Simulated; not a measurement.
**TiO2: single-point calculation**

TiO2 (I4₁/amd, 6 atoms in the cell), computed with DFT, PBE, plane waves, PAW, no spin polarisation.

The structure derives from a Materials Project entry. Some settings of this run were made unusual or wrong on purpose.

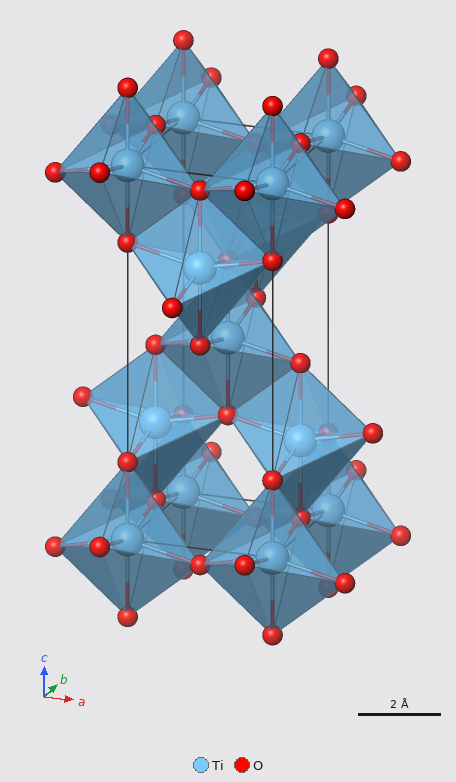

*The input geometry (polyhedral view of the cell 2 times as large as that of the calculation, set on its symmetry axes, seen at an oblique angle; polyhedra are completed across the faces of the cell). An atom can appear more than once, as a periodic image.*

### The input
```yaml
crystal:
  lattice:
    - [-1.8995999947, 1.8995999947, 4.8488731916]
    - [1.8995999947, -1.8995999947, 4.8488731916]
    - [1.8995999947, 1.8995999947, -4.8488731916]
  atoms:
    - { symbol: Ti, position: [0.0, 0.0, 0.0] }
    - { symbol: Ti, position: [0.75, 0.25, 0.5] }
    - { symbol: O, position: [0.9564814581, 0.4564814581, 0.5] }
    - { symbol: O, position: [0.2064814581, 0.2064814581, 0.0] }
    - { symbol: O, position: [0.5435185419, 0.0435185419, 0.5] }
    - { symbol: O, position: [0.7935185419, 0.7935185419, 0.0] }
basis:
  ecutwfc: 420
kpoints:
  mp_grid: { grid: [10, 10, 10] }
hamiltonian:
  xc: pbe
scf:
  occupations: { method: gaussian, width: 0.02 }
  mixing: { algorithm: broyden, beta: 1.0, ndim: 1, preconditioner: none }
  max_iter: 75
output:
  forces: true
  eigenvalues: true
  stress: true
```

Command:
```bash
dft run input.yaml --threads 8 --pin off --max-ram 20480MiB --backend cpu --events-out ev --progress --plain --runs-dir out
```

### Output
```
basis.fft_grid_basis auto: the FFT boxes are laid along the combinations [[1, 0, 1], [0, 1, 1], [0, 0, 1]] of the cell's own vectors, 3.799, 3.799 and 5.543 Å long. The dense box has 27×27×40 points. Along the cell's own vectors, as sized, it would have 40×40×40, 2.19 times as many. Of the 16 symmetry operations that the crystal satisfies within crystal.symmetry.tolerance (time reversal apart; of a slab, those that keep its plane) the dense box along the cell's own vectors carries 16, and the one as laid loses 14 of those. basis.fft_grid_basis: typed keeps the cell's own vectors: state it where this run's energies or levels are differenced outside the engine with another run's, or held beside a run that keeps those vectors.
Engine: dft, aarch64-unknown-linux-gnu
Pseudopotentials: kind: paw
Pseudopotential: Ti, paw, valence charge 12, recommended cutoff 420 eV (normal), Ti.paw
Pseudopotential: O, paw, valence charge 6, recommended cutoff 420 eV (normal), O.paw
Functional definition: PBE
  parameter kappa = 0.804
  parameter beta = 0.06672455060314922
  exchange = pbe_x(kappa = kappa, mu = beta*pi^2/3)
  correlation = pbe_c(beta = beta)
Crystal: 6 atoms, lattice volume = 69.988 Å³
Basis set: ecut = 420 eV, 1365 PW (Γ), FFT grids on a1+a3, a2+a3, a3, exchange–correlation on 54×54×80 points (8 copies of the dense FFT grid, shifted against one another)
Bands: 30, of which v1, the nominal top of the filled ones, is band 24 counted from 1 (23 counted from 0)
Symmetry: 16 space group operations
Space group: I41/amd (ITA 141), of the structure as read, at distance tolerance 4.1e-5 Å
k-points: 102 of 1000
Non-local potential: Ti, projectors of the file, l = 0: 3, l = 1: 2, l = 2: 3, l = 3: 1
Non-local potential: O, projectors of the file, l = 0: 2, l = 1: 2, l = 2: 1
PAW form: soft (Blöchl's): semilocal exchange-correlation on the pseudo side does not see the compensation charge
PAW one-centre angular grid: Ti, 590 points (default); XC on 64 Gauss nodes
PAW one-centre angular grid: O, 110 points (default); XC on 64 Gauss nodes
Initial density: superposition of atomic densities (neutral atoms: chi_scale 0, normalization atom), corrected by the library's trained network
Initial wavefunctions: pseudopotential atomic-orbital guess
Functional: x = pbe(κ = 0.804, μ = 0.2195149727645171), c = pbe(β = 0.06672455060314922)
SCF iter   1: F=—  HF=-7277.497745 eV  |F-HF|=—  |Δ(HF+E_count)|=         —  Δρ=3.23e-3  dr2=2.13e-3  ethr=1.77e-3  ⟨swp⟩=5.4  Hψ=12696  notcnv=0
SCF iter   2: F=—  HF=-7277.501148 eV  |F-HF|=—  |Δ(HF+E_count)|=   3.40e-3  Δρ=3.11e-3  dr2=6.76e-3  ethr=4.43e-6  ⟨swp⟩=2.1  Hψ=6707  notcnv=0  defer=174  κ⁻¹=1.0e0(r=1)
SCF iter   3: F=—  HF=-7277.500386 eV  |F-HF|=—  |Δ(HF+E_count)|=   7.62e-4  Δρ=1.96e-3  dr2=2.75e-3  ethr=4.43e-6  ⟨swp⟩=2.0  Hψ=5562  notcnv=0  defer=174  κ⁻¹=1.0e0(r=1)
SCF iter   4: F=—  HF=-7277.499885 eV  |F-HF|=—  |Δ(HF+E_count)|=   5.01e-4  Δρ=1.92e-4  dr2=1.63e-5  ethr=4.43e-6  ⟨swp⟩=2.0  Hψ=4547  notcnv=0  defer=72  κ⁻¹=1.0e0(r=1)
automatic band count: iteration 4 solves 29 bands in place of 30: the levels show a gap, and the empty bands left out lie too high to hold charge; the band table lists the bands solved (type scf.n_extra_bands for more)
SCF iter   5: F=—  HF=-7277.499886 eV  |F-HF|=—  |Δ(HF+E_count)|=   1.25e-6  Δρ=1.55e-4  dr2=1.59e-5  ethr=3.39e-8  ⟨swp⟩=2.3  Hψ=5127  notcnv=0  defer=72  κ⁻¹=1.0e0(r=1)
SCF iter   6: F=—  HF=-7277.499889 eV  |F-HF|=—  |Δ(HF+E_count)|=   3.50e-6  Δρ=2.45e-4  dr2=4.35e-5  ethr=3.32e-8  ⟨swp⟩=2.1  Hψ=4907  notcnv=0  defer=72  κ⁻¹=1.0e0(r=1)
SCF iter   7: F=—  HF=-7277.499882 eV  |F-HF|=—  |Δ(HF+E_count)|=   7.34e-6  Δρ=6.23e-5  dr2=2.22e-6  ethr=3.32e-8  ⟨swp⟩=2.0  Hψ=4518  notcnv=0  defer=72  κ⁻¹=1.0e0(r=1)
SCF iter   8: F=—  HF=-7277.499882 eV  |F-HF|=—  |Δ(HF+E_count)|=   5.07e-7  Δρ=2.65e-5  dr2=5.36e-7  ethr=4.62e-9  ⟨swp⟩=2.0  Hψ=4518  notcnv=0  defer=72  κ⁻¹=1.0e0(r=1)
SCF iter   9: F=—  HF=-7277.499883 eV  |F-HF|=—  |Δ(HF+E_count)|=   1.21e-6  Δρ=9.96e-5  dr2=7.42e-6  ethr=1.12e-9  ⟨swp⟩=2.6  Hψ=5429  notcnv=0  defer=72  κ⁻¹=1.0e0(r=1)
SCF iter  10: F=—  HF=-7277.499882 eV  |F-HF|=—  |Δ(HF+E_count)|=   1.34e-6  Δρ=1.43e-5  dr2=1.10e-7  ethr=1.12e-9  ⟨swp⟩=2.3  Hψ=5375  notcnv=0  defer=72  κ⁻¹=1.0e0(r=1)
SCF iter  11: F=-7277.499881 eV  HF=-7277.499881 eV  |F-HF|=2.31e-8  |Δ(HF+E_count)|=   2.14e-8  Δρ=6.79e-6  dr2=2.73e-8  ethr=2.08e-10  ⟨swp⟩=6.6  Hψ=10850  notcnv=0
SCF 1 converged in 11 iterations: F = -7277.499881 eV  dr2 = 2.73e-8
  greatest PAW one-centre occupation: 0.999 electrons in one spin orbital (limit 2), on the Ti atom at site 1 (counted from 0), in its partial waves of l = 0
```

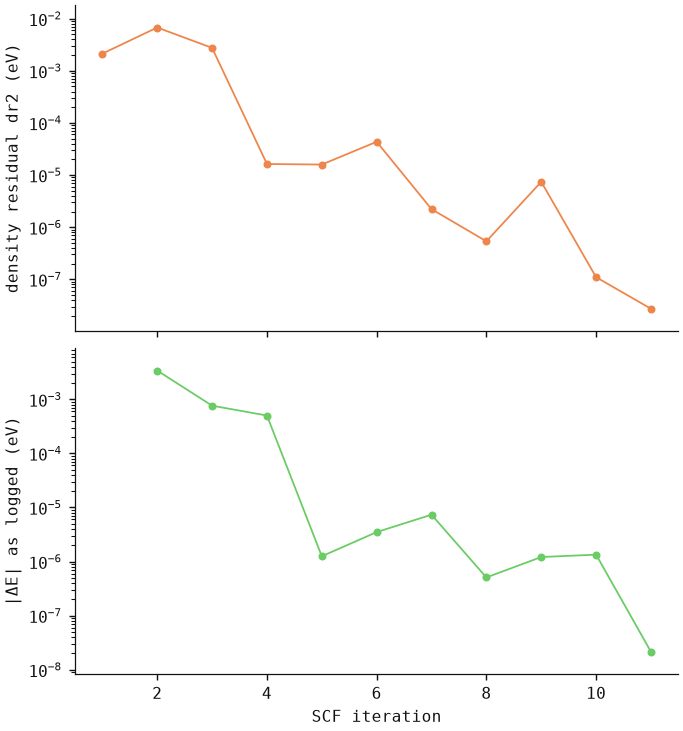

*Convergence of the self-consistent field: density residual dr2 and size of the energy change against the SCF iteration.*

The residual falls unevenly and jumps up by a factor of two or more 3 times on the way down.

```
SCF converged after 11 iterations
Stability not checked: this state was not tested for a lower state beside it, because the mixer in use, unlike msr1, does not test its closes by its own steps (another_mixer; see scf.mixing.algorithm and scf.lower_state_search)
Free energy (F): -7277.499881 eV
Harris-Foulkes:  -7277.499881 eV  (|F-HF|=2.31e-8)
Internal energy: -7277.499881 eV  (E = F + TS)
E sigma→0 (E₀):  -7277.499881 eV
Fermi energy:    8.031692 eV
--- Per-component energies (eV) ---
  E_band       = -471.282819
  E_kinetic    = 1244.867384
  E_local      = -3616.085962  (includes V_loc(G=0)·N_el)
  E_nonlocal   = 196.373671
  E_hartree    = 1401.059283
  E_xc         = -492.101531
  E_vxc        = -623.122908  (∫ρ·V_xc dr)
  E_paw        = -2721.734673  (= ΣΔE_a)
  E_vpaw       = -475.434101  (= ΣTr[D̂ρ^β])
  E_aug_tail   = 0.010155  (compensation charges beyond the density's cutoff)
  E_ewald      = -3289.888207
  E_smearing   = -0.000000  (= −TS)
  E_closure    = 0.000000  (closes the sum)
  Σ components = -7277.499881   (vs F -7277.499881, Δ=0.00e0)
--- Forces (eV/Å), atoms counted from 1 ---
  atom   1  Ti    -0.00000000    -0.00000000     0.00000000
  atom   2  Ti    -0.00000000    -0.00000000     0.00000000
  atom   3  O      0.00000000     0.00000000     0.00111818
  atom   4  O     -0.00000000     0.00000000     0.00111818
  atom   5  O      0.00000000     0.00000000    -0.00111818
  atom   6  O      0.00000000    -0.00000000    -0.00111818
  max |Σ_I F_I| component: 7.59e-19 eV/Å
--- Stress (GPa, compression-positive) ---
       -0.006792       0.000000       0.000000
        0.000000      -0.006792       0.000000
       -0.000000      -0.000000       0.041642
  P = ⅓ Tr σ = 0.0094 GPa (0.094 kbar)
--- Band table (eV; the first three rows and the last of 102) ---
  k-point 0: bands = ["-49.4290", "-49.3772", "-25.8694", "-25.6529", "-25.6529", "-25.5908", "-25.5908", "-25.5142", "-10.5819", "-9.5621", "-9.4886", "-9.1079", "3.0920", "3.1958", "3.1958", "3.5991", "4.9838", "4.9838", "5.0110", "6.1819", "6.1819", "6.1905", "6.5541", "6.5541", "9.0992", "9.7674", "10.9559", "10.9559", "10.9614"]
  k-point 1: bands = ["-49.4273", "-49.3781", "-25.8682", "-25.6693", "-25.6586", "-25.6002", "-25.5912", "-25.5113", "-10.4897", "-9.5074", "-9.4499", "-9.0840", "2.9967", "3.0802", "3.0862", "3.6136", "4.7908", "5.0727", "5.1207", "5.9630", "5.9820", "6.0954", "6.2369", "6.6691", "9.5076", "9.8300", "10.5329", "10.7376", "10.7944"]
  k-point 2: bands = ["-49.4227", "-49.3808", "-25.8650", "-25.7090", "-25.6731", "-25.6246", "-25.5901", "-25.5093", "-10.2352", "-9.3699", "-9.3437", "-9.0234", "2.6288", "2.8477", "3.0394", "3.7096", "4.3878", "4.8722", "5.0806", "5.3416", "5.4058", "5.8482", "6.3822", "6.7738", "9.8653", "10.0887", "10.2569", "10.5611", "10.6012"]
  k-point 101: bands = ["-49.4031", "-49.4031", "-25.6946", "-25.6946", "-25.6733", "-25.6733", "-25.5701", "-25.5701", "-10.0369", "-10.0369", "-9.3556", "-9.3556", "3.2734", "3.2734", "3.3445", "3.3445", "5.0052", "5.0052", "5.6445", "5.6445", "5.7407", "5.7407", "6.8728", "6.8728", "9.4225", "9.4225", "10.6838", "10.6838", "11.2431"]
```

### Outcome

- outcome: converged
- space group (tolerance 0.01 Å): I4₁/amd (141)
- electrons treated: 48
- free energy: −7277.4999 eV
- Fermi energy: 8.032 eV
- gap on the k-point mesh: 2.14 eV
- pressure: 0.01 GPa
- largest force (length of the vector): 0.001 eV/Å
- hardware: 8 threads of Arm Neoverse V1, 24 GiB of memory available, shared host
- wall time: 2.2 s (CPU time 16 s)
- peak memory: 0.52 GiB

### Notes

A setting was made wrong on purpose: mixing far too strong (`scf.mixing`). It hardly changed the energy here: the run converged to that of the sound run within 1 meV per atom.
